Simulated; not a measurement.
Run report: Hf16HO32, geometry relaxation (part 4 of 4)

The same run, continued: Hf16HO32 (defect cell, 49 atoms in the cell); DFT PBE, scalar-relativistic, plane waves, PAW, spin-polarised; cutoff 420 eV, 2×2×1 k-mesh, Gaussian smearing of 0.05 eV, collinear spins. The structure derives from a Materials Project entry.

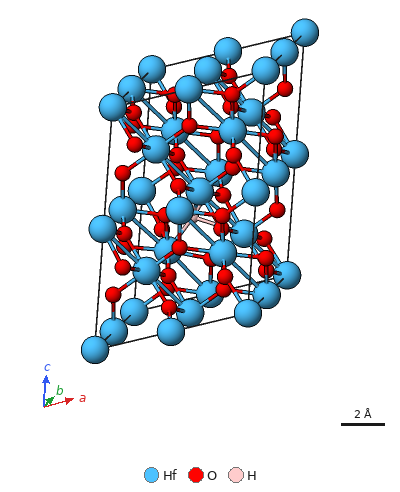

**Figure 1.** The geometry at step 8 of the log (ball-and-stick view of the cell of the calculation, seen slightly off an axis).

### Trajectory as extended XYZ, continued
```
49
Lattice="-4.8135 -4.8135 3.2054 -4.8135 4.8135 3.2054 -9.6271 0.0000 -6.4108" Properties=species:S:1:pos:R:3:forces:R:3 step=6 energy=-269797.88627
Hf   -0.0074   -0.0204   -0.0064    0.0014  -0.0157   0.0202
Hf   -9.6255    0.0108   -3.2166    0.0086  -0.0241   0.0672
Hf   -4.8016    0.0059    3.2028    0.0042   0.0096  -0.0124
Hf   -9.6091   -0.0260   -0.0224   -0.0625  -0.0196   0.0138
Hf   -9.6177   -0.0539    3.2234   -0.0663  -0.0231  -0.0367
Hf  -14.4171   -0.0078   -0.0080   -0.0031  -0.0063  -0.0230
Hf   -4.7990    0.0184   -3.2143   -0.0072   0.0038   0.0044
Hf   -4.8089    0.0287    0.0031   -0.0139   0.0271   0.0147
Hf  -12.0403   -2.4343   -1.6174   -0.0009   0.0260   0.0215
Hf   -7.1810    2.4279   -1.6138    0.0124   0.0394  -0.0412
Hf  -12.0148    2.4104   -1.6048    0.0013   0.0177  -0.0066
Hf   -7.2930    2.3521    1.6069   -0.0357  -0.0081  -0.0024
Hf   -2.3784   -2.3951    1.6061   -0.0134   0.0171   0.0112
Hf   -7.2348   -2.4023   -1.6108    0.0629  -0.0377   0.0152
Hf   -7.1891   -2.4036    1.5963    0.0200  -0.0220   0.0005
Hf   -2.3919    2.4041    1.6014    0.0032   0.0051  -0.0074
O   -13.4804   -0.9429   -1.6106    0.0027  -0.0077   0.0120
O   -13.4596   -0.9206    1.6054    0.0074  -0.0113   0.0024
O   -13.4787    3.8828   -1.6023    0.0001  -0.0031  -0.0171
O    -8.5962    3.9768    1.6005    0.0280   0.0076  -0.0098
O    -3.8485   -0.9224    1.5915    0.0051  -0.0067   0.0069
O    -8.6826   -0.9522   -1.6241   -0.0126   0.0055  -0.0250
O    -8.6485   -0.9169    1.5956    0.0039   0.0045   0.0022
O    -8.6863   -0.9659    4.8200    0.0196  -0.0247   0.0225
O   -12.9834   -3.3525   -3.2173    0.0091  -0.0029  -0.0186
O    -8.1647    1.4759   -3.2022    0.0048  -0.0005   0.0001
O   -12.9597    1.4709   -3.2027    0.0001  -0.0116   0.0115
O    -8.1049    1.3951   -0.0956   -0.0032   0.0282   0.1088
O    -8.1156    1.3876    3.2907   -0.0144   0.0128  -0.0888
O   -12.9708    1.4780   -0.0136   -0.0001  -0.0044   0.0011
O    -8.1759   -3.3021    0.0004   -0.0020  -0.0015  -0.0088
O    -3.3488    1.5005   -0.0064   -0.0073  -0.0021  -0.0045
O   -11.0710   -1.4779   -3.1906   -0.0096   0.0025  -0.0053
O   -11.0471   -1.5040   -0.0374   -0.0197  -0.0112   0.0058
O   -15.8795   -1.4788   -0.0064    0.0049   0.0038   0.0099
O   -11.0720   -1.5161    3.2342   -0.0002   0.0001  -0.0246
O    -6.2790    3.3204    3.1831    0.0002   0.0026   0.0137
O   -11.0435    3.3215    0.0118    0.0006   0.0043  -0.0030
O    -6.2280   -1.4940   -0.0262   -0.0056   0.0062  -0.0111
O    -6.2521   -1.4785    3.2081    0.0025   0.0040   0.0045
O   -10.5707   -3.8994   -1.6160    0.0070   0.0003   0.0059
O    -5.7422    0.9347   -1.6181   -0.0112   0.0030   0.0070
O   -10.5628    0.9330   -1.6000    0.0133  -0.0090  -0.0014
O    -5.7717    0.9173    1.6072    0.0269  -0.0091  -0.0107
O   -15.3531    0.9417   -1.5958    0.0009   0.0031   0.0001
O   -10.6620    0.8302    1.6025    0.0367  -0.0215   0.0030
O    -5.7533   -3.8922    1.5929   -0.0100   0.0256  -0.0115
O   -10.5815    0.9134   -4.8161   -0.0015   0.0088  -0.0227
H    -9.3226    2.0581    1.5940    0.0123   0.0151   0.0065
49
Lattice="-4.8135 -4.8135 3.2054 -4.8135 4.8135 3.2054 -9.6271 0.0000 -6.4108" Properties=species:S:1:pos:R:3:forces:R:3 step=7 energy=-269797.89197
Hf   -0.0037   -0.0316   -0.0036   -0.0237  -0.0044  -0.0098
Hf   -9.6249   -0.0076   -3.2122   -0.0124  -0.0019   0.0112
Hf   -4.8019    0.0124    3.2011    0.0098  -0.0010  -0.0201
Hf   -9.6117   -0.0468   -0.0196   -0.0051  -0.0092  -0.0098
Hf   -9.6176   -0.0704    3.2185   -0.0168  -0.0184   0.0128
Hf  -14.4170   -0.0003   -0.0101    0.0157  -0.0017   0.0057
Hf   -4.7996    0.0301   -3.2168    0.0243   0.0083   0.0103
Hf   -4.8104    0.0403    0.0053    0.0184   0.0202   0.0003
Hf  -12.0482   -2.4347   -1.6174    0.0021   0.0196   0.0130
Hf   -7.2039    2.4151   -1.6118   -0.0089   0.0108   0.0048
Hf  -12.0064    2.4062   -1.6051    0.0065  -0.0210  -0.0075
Hf   -7.2973    2.3655    1.6075   -0.0590   0.0057  -0.0210
Hf   -2.3948   -2.4030    1.6019   -0.0069   0.0075   0.0018
Hf   -7.2065   -2.4066   -1.6116   -0.0092  -0.0316   0.0098
Hf   -7.1786   -2.4125    1.5954   -0.0043  -0.0195   0.0136
Hf   -2.3791    2.4024    1.6018   -0.0052  -0.0093  -0.0122
O   -13.4827   -0.9411   -1.6105    0.0004  -0.0011   0.0052
O   -13.4674   -0.9231    1.6051   -0.0040   0.0100  -0.0035
O   -13.4773    3.8708   -1.6027    0.0053  -0.0055  -0.0032
O    -8.5790    4.0048    1.5986    0.0140   0.0699  -0.0025
O    -3.8549   -0.9246    1.5908    0.0031  -0.0019   0.0006
O    -8.6714   -0.9593   -1.6247   -0.0019  -0.0058  -0.0012
O    -8.6452   -0.9330    1.5945    0.0036   0.0032   0.0005
O    -8.6793   -0.9728    4.8220    0.0019   0.0021  -0.0020
O   -12.9834   -3.3603   -3.2181   -0.0038  -0.0008   0.0041
O    -8.1693    1.4658   -3.2054   -0.0058   0.0012  -0.0150
O   -12.9502    1.4653   -3.2031    0.0067   0.0019   0.0080
O    -8.1318    1.4074   -0.0646    0.0196  -0.0147  -0.0287
O    -8.1311    1.3934    3.2646    0.0204  -0.0110   0.0424
O   -12.9608    1.4749   -0.0100    0.0081  -0.0004  -0.0009
O    -8.1686   -3.3004   -0.0061    0.0075   0.0050  -0.0203
O    -3.3427    1.5006   -0.0050    0.0043   0.0100   0.0138
O   -11.0811   -1.4828   -3.1971   -0.0022   0.0023  -0.0050
O   -11.0606   -1.5116   -0.0279   -0.0078  -0.0049  -0.0105
O   -15.8746   -1.4774   -0.0032    0.0015  -0.0020   0.0023
O   -11.0748   -1.5236    3.2218   -0.0033  -0.0020   0.0023
O    -6.2814    3.3186    3.1902    0.0021   0.0036   0.0154
O   -11.0356    3.3246    0.0055   -0.0099   0.0027  -0.0025
O    -6.2194   -1.4923   -0.0221   -0.0127   0.0145  -0.0008
O    -6.2474   -1.4781    3.2053    0.0057   0.0049   0.0029
O   -10.5670   -3.8888   -1.6180   -0.0042  -0.0013   0.0003
O    -5.7578    0.9274   -1.6161   -0.0001   0.0006   0.0018
O   -10.5604    0.9190   -1.5988    0.0003   0.0059  -0.0059
O    -5.7632    0.9332    1.6072   -0.0149  -0.0078  -0.0002
O   -15.3594    0.9417   -1.5987    0.0017   0.0014   0.0025
O   -10.6404    0.8263    1.6022   -0.0436  -0.0405  -0.0017
O    -5.7474   -3.9015    1.5905   -0.0024   0.0022  -0.0002
O   -10.5713    0.9118   -4.8159    0.0013  -0.0048  -0.0027
H    -9.3680    2.1630    1.6083    0.0838   0.0100   0.0019
49
Lattice="-4.8135 -4.8135 3.2054 -4.8135 4.8135 3.2054 -9.6271 0.0000 -6.4108" Properties=species:S:1:pos:R:3:forces:R:3 step=8 energy=-269797.88859 accepted=F
Hf   -0.0088   -0.0353   -0.0039    0.0505   0.0086   0.0469
Hf   -9.6251   -0.0128   -3.2133    0.0225  -0.0194  -0.0208
Hf   -4.8006    0.0165    3.1994   -0.0015   0.0016   0.0386
Hf   -9.6116   -0.0542   -0.0213   -0.0170  -0.0144  -0.0123
Hf   -9.6222   -0.0778    3.2195    0.0193   0.0231  -0.0166
Hf  -14.4150    0.0031   -0.0098   -0.0259   0.0201  -0.0226
Hf   -4.7975    0.0371   -3.2157   -0.0587   0.0130  -0.0416
Hf   -4.8101    0.0510    0.0056   -0.0420  -0.0166   0.0242
Hf  -12.0519   -2.4330   -1.6178   -0.0153  -0.0260  -0.0262
Hf   -7.2106    2.4165   -1.6130   -0.0064  -0.0103  -0.0662
Hf  -11.9998    2.4044   -1.6053   -0.0164   0.0325   0.0048
Hf   -7.3061    2.3683    1.6079    0.0697  -0.0038   0.0333
Hf   -2.3999   -2.4042    1.6035    0.0151  -0.0187   0.0594
Hf   -7.2012   -2.4122   -1.6122    0.0089   0.0224  -0.0239
Hf   -7.1758   -2.4113    1.5960    0.0205   0.0288  -0.0125
Hf   -2.3753    2.4046    1.6026    0.0386   0.0167   0.0347
O   -13.4823   -0.9371   -1.6106   -0.0021   0.0001  -0.0088
O   -13.4681   -0.9169    1.6061    0.0360  -0.0323   0.0240
O   -13.4744    3.8672   -1.6046   -0.0194   0.0172  -0.0011
O    -8.5616    4.0372    1.5999    0.0299  -0.1989   0.0046
O    -3.8547   -0.9206    1.5885   -0.0142   0.0221  -0.0152
O    -8.6690   -0.9648   -1.6279   -0.0407   0.0154   0.0170
O    -8.6416   -0.9302    1.5952   -0.0033  -0.0081   0.0026
O    -8.6780   -0.9726    4.8240   -0.0291  -0.0037  -0.0155
O   -12.9904   -3.3600   -3.2161    0.0009   0.0059  -0.0184
O    -8.1759    1.4672   -3.2099    0.0132   0.0157   0.0463
O   -12.9467    1.4667   -3.2023   -0.0108  -0.0099  -0.0110
O    -8.1307    1.4003   -0.0705   -0.0170   0.0528   0.0816
O    -8.1310    1.3858    3.2741   -0.0307   0.0397  -0.1198
O   -12.9558    1.4743   -0.0120   -0.0139  -0.0023  -0.0056
O    -8.1685   -3.2921   -0.0101   -0.0254  -0.0141   0.0539
O    -3.3448    1.5128    0.0004   -0.0273  -0.0193  -0.0408
O   -11.0843   -1.4836   -3.1983    0.0046   0.0069   0.0083
O   -11.0635   -1.5159   -0.0314    0.0284   0.0112   0.0267
O   -15.8691   -1.4781   -0.0026    0.0027  -0.0014  -0.0008
O   -11.0777   -1.5302    3.2227   -0.0029  -0.0186   0.0372
O    -6.2839    3.3156    3.1948   -0.0238  -0.0231  -0.0704
O   -11.0291    3.3235    0.0081    0.0283   0.0045  -0.0049
O    -6.2168   -1.4882   -0.0260    0.0169  -0.0213   0.0251
O    -6.2418   -1.4780    3.2063   -0.0107  -0.0208  -0.0228
O   -10.5719   -3.8897   -1.6186    0.0271   0.0029   0.0101
O    -5.7610    0.9311   -1.6173    0.0053   0.0060   0.0031
O   -10.5568    0.9166   -1.6003    0.0041  -0.0081   0.0221
O    -5.7755    0.9278    1.6087    0.0064   0.0540  -0.0051
O   -15.3588    0.9439   -1.5974   -0.0032   0.0011  -0.0119
O   -10.6605    0.8008    1.6009    0.0913   0.0664   0.0073
O    -5.7519   -3.9054    1.5898   -0.0099   0.0037  -0.0137
O   -10.5740    0.9072   -4.8159   -0.0110   0.0014  -0.0051
H    -9.3446    2.1611    1.6120   -0.0613  -0.0033   0.0017
49
Lattice="-4.8135 -4.8135 3.2054 -4.8135 4.8135 3.2054 -9.6271 0.0000 -6.4108" Properties=species:S:1:pos:R:3:forces:R:3 step=9 energy=-269797.89405
Hf   -0.0067   -0.0344   -0.0039    0.0039   0.0037   0.0060
Hf   -9.6251   -0.0107   -3.2123   -0.0009  -0.0049   0.0026
Hf   -4.8004    0.0142    3.2002    0.0072  -0.0040   0.0092
Hf   -9.6115   -0.0495   -0.0198   -0.0049  -0.0066  -0.0108
Hf   -9.6201   -0.0731    3.2180   -0.0002  -0.0004   0.0014
Hf  -14.4161    0.0014   -0.0099    0.0019   0.0042  -0.0075
Hf   -4.7997    0.0336   -3.2165   -0.0063   0.0013  -0.0037
Hf   -4.8111    0.0459    0.0057   -0.0006  -0.0058   0.0006
Hf  -12.0506   -2.4343   -1.6174   -0.0006   0.0044  -0.0025
Hf   -7.2066    2.4165   -1.6131   -0.0054   0.0041  -0.0039
Hf  -12.0032    2.4059   -1.6051    0.0009  -0.0022   0.0018
Hf   -7.3002    2.3662    1.6072    0.0010   0.0030   0.0020
Hf   -2.3975   -2.4043    1.6032   -0.0013   0.0022   0.0051
Hf   -7.2046   -2.4108   -1.6112    0.0015   0.0001  -0.0081
Hf   -7.1764   -2.4117    1.5958    0.0020   0.0050  -0.0009
Hf   -2.3772    2.4032    1.6018    0.0067  -0.0011   0.0082
O   -13.4826   -0.9397   -1.6100   -0.0011   0.0005  -0.0022
O   -13.4668   -0.9200    1.6061   -0.0001   0.0021   0.0001
O   -13.4765    3.8693   -1.6038    0.0002  -0.0007  -0.0012
O    -8.5761    4.0128    1.5989    0.0180  -0.0006   0.0036
O    -3.8549   -0.9225    1.5893   -0.0017   0.0029  -0.0021
O    -8.6729   -0.9641   -1.6253   -0.0021   0.0033  -0.0016
O    -8.6425   -0.9315    1.5949   -0.0049   0.0029   0.0015
O    -8.6803   -0.9742    4.8217   -0.0007  -0.0006   0.0015
O   -12.9870   -3.3605   -3.2173    0.0007   0.0007  -0.0054
O    -8.1725    1.4666   -3.2065    0.0011   0.0003   0.0048
O   -12.9475    1.4652   -3.2023   -0.0023   0.0007  -0.0032
O    -8.1313    1.4054   -0.0672    0.0027  -0.0031   0.0054
O    -8.1319    1.3913    3.2676    0.0020  -0.0041  -0.0040
O   -12.9590    1.4746   -0.0114    0.0023   0.0018  -0.0028
O    -8.1684   -3.2981   -0.0061    0.0006  -0.0014   0.0049
O    -3.3432    1.5051   -0.0040   -0.0042  -0.0036  -0.0014
O   -11.0835   -1.4827   -3.1971   -0.0023  -0.0005  -0.0046
O   -11.0608   -1.5140   -0.0300   -0.0032  -0.0015   0.0044
O   -15.8720   -1.4776   -0.0032   -0.0023  -0.0010  -0.0012
O   -11.0765   -1.5260    3.2228    0.0019  -0.0048   0.0044
O    -6.2844    3.3180    3.1914    0.0022  -0.0038  -0.0037
O   -11.0333    3.3246    0.0072   -0.0039  -0.0019  -0.0007
O    -6.2188   -1.4901   -0.0241   -0.0027  -0.0009   0.0060
O    -6.2438   -1.4788    3.2060   -0.0006   0.0008  -0.0036
O   -10.5685   -3.8885   -1.6185    0.0015  -0.0028   0.0019
O    -5.7585    0.9302   -1.6165    0.0020   0.0003   0.0019
O   -10.5582    0.9185   -1.5990   -0.0005   0.0022   0.0004
O    -5.7665    0.9326    1.6085   -0.0072   0.0040  -0.0012
O   -15.3585    0.9430   -1.5985   -0.0065   0.0040  -0.0024
O   -10.6498    0.8143    1.6011    0.0105   0.0089   0.0043
O    -5.7490   -3.9029    1.5897   -0.0024   0.0005   0.0001
O   -10.5731    0.9088   -4.8159   -0.0014  -0.0004  -0.0027
H    -9.3509    2.1693    1.6108   -0.0003  -0.0069  -0.0005
```

This output came from the following input.

### The input
```yaml
crystal:
  lattice:
    - [-4.813533, -4.813533, 3.205415]
    - [-4.813533, 4.813533, 3.205415]
    - [-9.627066, 0.0, -6.410831]
  atoms:
    - { symbol: Hf, position: [0.0, 0.0, 0.0] }
    - { symbol: Hf, position: [0.25, 0.25, 0.75] }
    - { symbol: Hf, position: [0.5, 0.5, 0.0] }
    - { symbol: Hf, position: [0.4980911517, 0.4929976464, 0.507060183] }
    - { symbol: Hf, position: [0.7423396909, 0.7474634385, 0.2563501245] }
    - { symbol: Hf, position: [0.75, 0.75, 0.75] }
    - { symbol: Hf, position: [0.0, 0.0, 0.5] }
    - { symbol: Hf, position: [0.25, 0.25, 0.25] }
    - { symbol: Hf, position: [0.75, 0.25, 0.75] }
    - { symbol: Hf, position: [0.0, 0.5, 0.5] }
    - { symbol: Hf, position: [0.25, 0.75, 0.75] }
    - { symbol: Hf, position: [0.251890564, 0.7483778343, 0.2517178125], spin: 0.5 }
    - { symbol: Hf, position: [0.5, 0.0, 0.0] }
    - { symbol: Hf, position: [0.5, 0.0, 0.5] }
    - { symbol: Hf, position: [0.75, 0.25, 0.25] }
    - { symbol: Hf, position: [0.0, 0.5, 0.0] }
    - { symbol: O, position: [0.673739, 0.478783, 0.826261] }
    - { symbol: O, position: [0.923739, 0.728783, 0.576261] }
    - { symbol: O, position: [0.173739, 0.978783, 0.826261] }
    - { symbol: O, position: [0.1693664206, 0.9771685443, 0.3273252221] }
    - { symbol: O, position: [0.423739, 0.228783, 0.076261] }
    - { symbol: O, position: [0.423739, 0.228783, 0.576261] }
    - { symbol: O, position: [0.669289608, 0.4827731336, 0.3264033964] }
    - { symbol: O, position: [0.923739, 0.728783, 0.076261] }
    - { symbol: O, position: [0.771216, 0.076261, 0.923739] }
    - { symbol: O, position: [0.021216, 0.326261, 0.673739] }
    - { symbol: O, position: [0.271216, 0.576261, 0.923739] }
    - { symbol: O, position: [0.2691094303, 0.5818170667, 0.4174102266], spin: 0.5 }
    - { symbol: O, position: [0.5221497979, 0.8260529441, 0.1753951491], spin: 0.5 }
    - { symbol: O, position: [0.521216, 0.826261, 0.673739] }
    - { symbol: O, position: [0.771216, 0.076261, 0.423739] }
    - { symbol: O, position: [0.021216, 0.326261, 0.173739] }
    - { symbol: O, position: [0.478784, 0.173739, 0.826261] }
    - { symbol: O, position: [0.728784, 0.423739, 0.576261] }
    - { symbol: O, position: [0.978784, 0.673739, 0.826261] }
    - { symbol: O, position: [0.978784, 0.673739, 0.326261] }
    - { symbol: O, position: [0.228784, 0.923739, 0.076261] }
    - { symbol: O, position: [0.228784, 0.923739, 0.576261] }
    - { symbol: O, position: [0.478784, 0.173739, 0.326261] }
    - { symbol: O, position: [0.728784, 0.423739, 0.076261] }
    - { symbol: O, position: [0.826261, 0.021217, 0.673739] }
    - { symbol: O, position: [0.076261, 0.271217, 0.423739] }
    - { symbol: O, position: [0.326261, 0.521217, 0.673739] }
    - { symbol: O, position: [0.32162075, 0.5163522244, 0.176094215] }
    - { symbol: O, position: [0.576261, 0.771217, 0.923739] }
    - { symbol: O, position: [0.5701613476, 0.7668753949, 0.4239385659], spin: 0.5 }
    - { symbol: O, position: [0.826261, 0.021217, 0.173739] }
    - { symbol: O, position: [0.076261, 0.271217, 0.923739] }
    - { symbol: H, position: [0.4188706202, 0.7430504887, 0.3306554923], spin: 0.5 }
magnetization:
  spin_polarized: true
basis:
  ecutwfc: 420
  fft_grid_basis: typed
kpoints:
  mp_grid: { grid: [2, 2, 1] }
hamiltonian:
  xc: pbe
  pseudopotentials: { kind: paw }
scf:
  occupations: { method: gaussian, width: 0.05 }
output:
  forces: true
  stress: false
  eigenvalues: false
  bader: false
  write_density: false
  volumetric_format: npy
  populations: true
relax:
  adjacent_minimum: "off"
  max_steps: 30
  f_tol: 0.05
```

Run as:
```bash
dft run input.yaml --threads 4 --pin off --max-ram 10240MiB --backend cpu --events-out ev --progress --plain --runs-dir out
```

### Key numbers

```tsv
quantity	value
outcome	converged
electrons treated	609
free energy	−269797.8940 eV
Fermi energy	14.882 eV
net moment of the cell	1.00 μB
integrated absolute moment	1.06 μB
final volume	594.16 Å³
largest force (length of the vector) at the end	0.018 eV/Å
hardware	4 threads of Arm Neoverse N1, 98 GiB of memory available, shared host
wall time	14 min (CPU time 54 min)
peak memory	4.1 GiB
```

Spin–orbit coupling is left out, which matters for Hf. The k-point mesh may be coarse for a cell of this size, so the results may not be converged.
